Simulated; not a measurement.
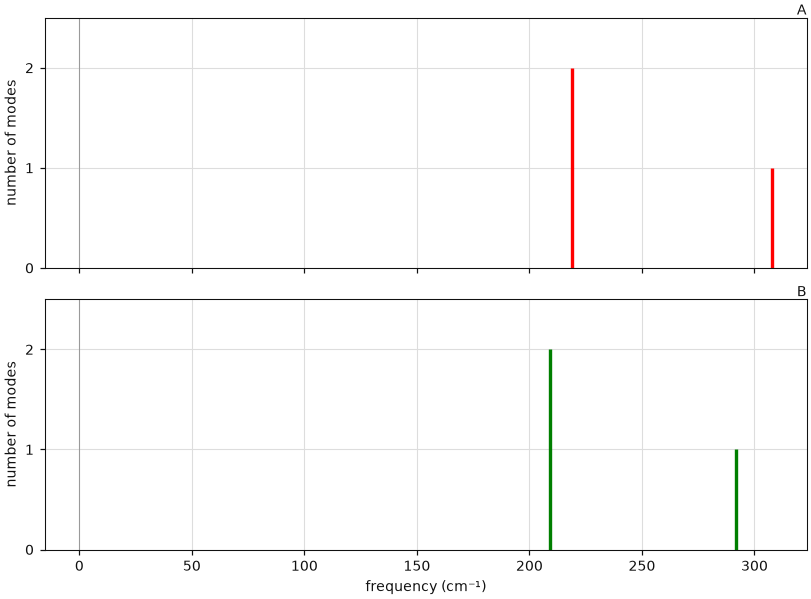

The figure compares two calculations of the zone-centre optical phonon frequencies (the three acoustic modes are left out). The first is for FeNi, space group P4/mmm (No. 123).

Cell as given: a = 2.419 Å, b = 2.419 Å, c = 3.498 Å, α = 90.00°, β = 90.00°, γ = 90.00°; 2 atoms.

Method: harmonic phonon frequencies at the zone centre with atoms at rest in the given cell, without the long-range term of polar modes, the three translations left out, imaginary frequencies are negative; plane waves with PAW datasets, Γ-centred k mesh. Level: LDA, collinear spin. The state reached is ferromagnetic.

| setting | value |
| --- | --- |
| wave cutoff | 420 eV |
| k mesh | 18×18×12 |
| occupations | Gaussian |
| smearing width | 0.2 eV |
| pressure | 2 GPa |
| phonon method | linear response |

In the second, the cell is expanded by 2.9 % in volume, to 10.53 Å³/atom, with its shape relaxed.

> Which of A and B is the second calculation, and what did the change do?

B. The highest mode falls from 307.9 to 291.9 cm⁻¹ (−5.2 %) and the lowest optical mode falls from 218.9 to 209.2 cm⁻¹ (−4.4 %). The shift of the highest mode amounts to a Grüneisen parameter of 1.89.

For both, limits of the calculation: metal sensitive to the k mesh.

Time and hardware: two timed runs behind this (LDA phonon) took 6 min of wall time each, on one thread of Arm Neoverse V1. Launch command: `dft run input.yaml --threads 1 --pin off --max-ram 3072MiB --backend cpu --events-out ev --progress --plain --runs-dir out`. The hosts were shared, so the times are rough. The program was a development build.
